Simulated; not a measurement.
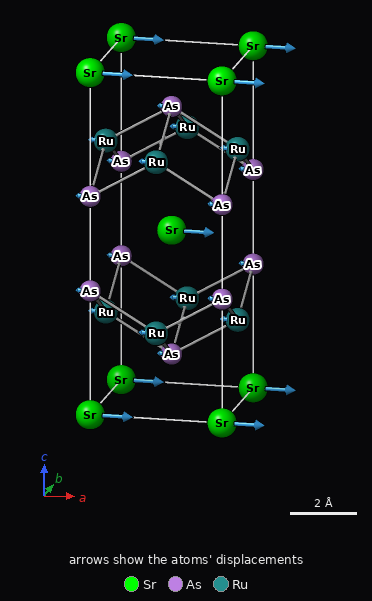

The lowest optical mode of crystalline SrAs$_{2}$Ru$_{2}$, space group I4/mmm (No. 139), at the zone centre. The blue arrows are the displacements of the atoms (eigenvector over the root of the mass), of arbitrary overall length and sign. The picture is a ball-and-stick view of the conventional cell (2 times the calculation's cell), seen slightly off an axis. Lengths and directions refer to the drawn axes. Only the shorter bonds are drawn.

These are results of DFT LDA, scalar-relativistic, plane waves, PAW, not measurements.

The input:
```yaml
crystal:
  lattice:
    - [-2.0671070507, 2.0671070507, 5.4145117058]
    - [2.0671070507, -2.0671070507, 5.4145117058]
    - [2.0671070507, 2.0671070507, -5.4145117058]
  atoms:
    - { symbol: Sr, position: [0.0, 0.0, 0.0] }
    - { symbol: As, position: [0.6381166605, 0.6381166605, 0.0] }
    - { symbol: As, position: [0.3618833395, 0.3618833395, 0.0] }
    - { symbol: Ru, position: [0.25, 0.75, 0.5] }
    - { symbol: Ru, position: [0.75, 0.25, 0.5] }
basis:
  ecutwfc: 420
kpoints:
  mp_grid: { grid: [12, 12, 12] }
hamiltonian:
  xc: lda
scf:
  occupations: { method: fermi_dirac, width: 0.15 }
output:
  eigenvalues: true
phonons:
  method: dfpt
  eigenvectors: true
```

Run as
```bash
dft run input.yaml --threads 2 --pin off --max-ram 6144MiB --backend cpu --events-out ev --progress --plain --runs-dir out
```

The frequencies depend somewhat on the k-mesh and the smearing.

Is the structure stable against all modes at this point?

Answer. Yes: this softest mode has a real frequency, and so have all others here. That speaks for this wave vector alone: the rest of the zone wasn't checked in this run. This is the E_u mode (doubly degenerate; one member of the set is drawn) at 3.22 THz, the lowest optical level, infrared-active by symmetry. The Sr sublattice moves against the Ru and As sublattices, along a; the kinetic energy is shared as Sr 80 %, Ru 14 %, As 6 %. The crystal is a metal, so free carriers screen the infrared response.

Cost: the LDA phonon run behind this took 24 min of wall time on 2 threads of Intel Xeon at 2.5 GHz (Skylake/Cascade Lake), with a peak memory of 3.4 GiB. The host was shared, and the program was a development build.
